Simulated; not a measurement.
System: RbLuSe$_{2}$, space group R-3m, 4 atoms in the primitive cell. The cell is scaled at fixed shape and fractional positions. At 29.06 Å³/atom, a = 4.129 Å, c = 23.614 Å (hexagonal axes). PBEsol, all-electron LAPW, no spin polarisation, no spin-orbit coupling, 7×7×7 k mesh, Fermi-Dirac smearing of 0.03 eV.

At −1.1 GPa the lowest conduction level lies 2.53 eV (Γ) above the valence top at Γ.

**How does this level move from −3.4 GPa to 2.1 GPa?**

Γ rises by 0.29 eV. A straight line through the points has a slope of +54 at Γ (meV per GPa). The points bend away from straight lines by up to 0.03 eV, so these are means over the range.

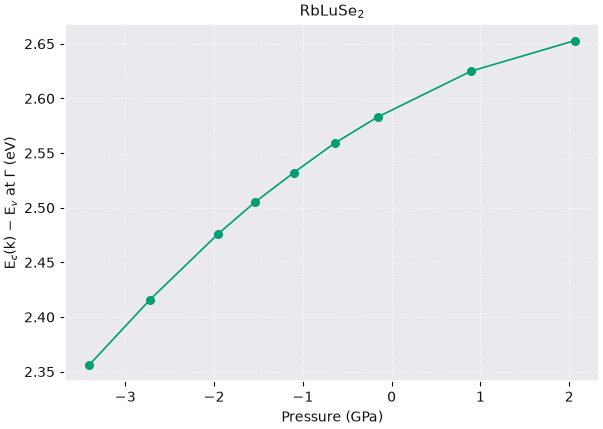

Lowest conduction level at Γ, counted from the valence-band top at Γ.

```
pressure  Γ (eV)  volume (Å³/atom)
−3.4 GPa    2.36             30.80
−2.7 GPa    2.42             30.22
−2.0 GPa    2.48             29.64
−1.5 GPa    2.50             29.35
−1.1 GPa    2.53             29.06
−0.6 GPa    2.56             28.77
−0.2 GPa    2.58             28.48
 0.9 GPa    2.62             27.90
 2.1 GPa    2.65             27.32
```

The smallest gap over all k points computed is 1.98, 1.94, 1.90, 1.88, 1.86, 1.84, 1.82, 1.77 and 1.71 eV in turn; it lies up to 0.94 eV under the lowest value plotted. Spin-orbit coupling is left out, which matters for Lu and Se. LDA, GGA and most meta-GGA functionals understate gaps. Semilocal functionals put the filled 4f levels of Lu too high. A mesh with an odd division misses points of the zone boundary, where a smaller gap can lie.

Run times: 9 timed runs behind this (inputs of 4 atoms) took 43 s to 2.5 min of wall time each (median 74 s), on one thread of various AMD EPYC, Arm Neoverse and Intel Xeon processors. Launch command: `dft run input.yaml --threads 1 --pin off --max-ram 4096MiB --backend cpu --events-out ev --progress --plain --runs-dir out`. The hosts were shared, so the times are rough. The program was a development build.
